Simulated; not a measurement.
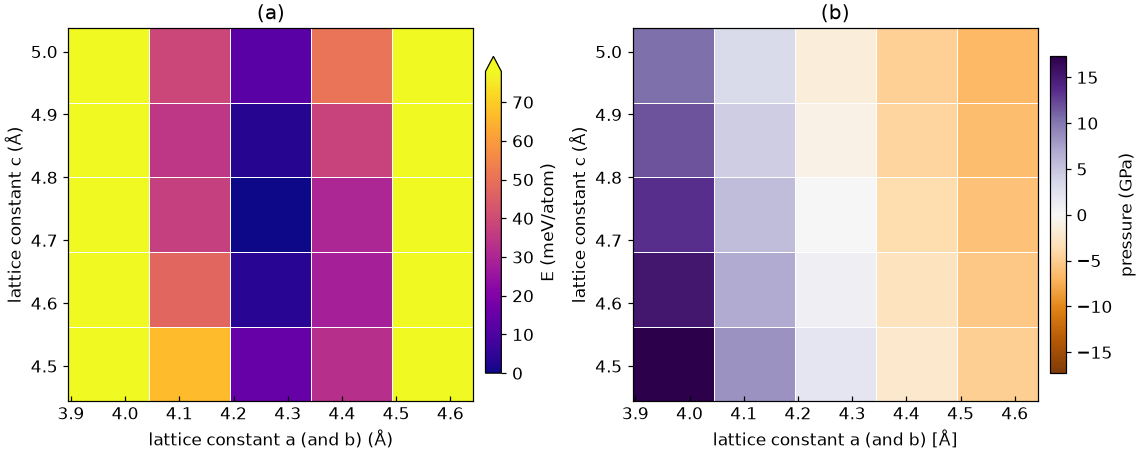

SrAlSi (P-6m2, No. 187; 3 atoms in the cell). The energy is mapped over the lattice constants a and c of the conventional cell. First axis: lattice constant a (and b). Second axis: lattice constant c. Nothing is relaxed (symmetry fixes all fractional coordinates). Grid: 5 × 5 points. Points are written as (first, second). All energies are given in meV/atom relative to the lowest grid point. The calculation used an electronic-structure code, DFT PBE, scalar-relativistic, plane waves, PAW. Settings: cutoff 420 eV, k-mesh 12×12×8 in the order of the run's cell vectors, gaussian smearing 0.15 eV, no spin polarisation.

Panel (a) is the energy and panel (b) the computed pressure on the same grid.

The picture shows one coloured cell a grid point, one colour for all values above the top of the scale.

Q: How does the pressure vary over the map, and what is it at the lowest grid point?

A: It runs from −6.8 GPa at (4.568 Å, 4.978 Å) to 17.3 GPa at (3.970 Å, 4.503 Å). At the lowest grid point, (4.269 Å, 4.741 Å), it is 0.0 GPa.

| lattice constant c ↓, lattice constant a (and b) → | 3.970 | 4.120 | 4.269 | 4.418 | 4.568 |
| --- | --- | --- | --- | --- | --- |
| 4.978 | 10.4 | 3.4 | −1.6 | −4.9 | −6.8 |
| 4.859 | 11.8 | 4.4 | −0.8 | −4.3 | −6.4 |
| 4.741 | 13.4 | 5.5 | 0.0 | −3.7 | −6.0 |
| 4.622 | 15.2 | 6.9 | 1.0 | −3.0 | −5.5 |
| 4.503 | 17.3 | 8.4 | 2.1 | −2.2 | −4.9 |

The run behind this (3 atoms in its input) took 4.5 min (wall time) on one thread of Arm Neoverse V1. The command was `dft run input.yaml --threads 1 --pin off --max-ram 2048MiB --backend cpu --events-out ev --progress --plain --runs-dir out`. The host was shared with other jobs. The program was a development build.
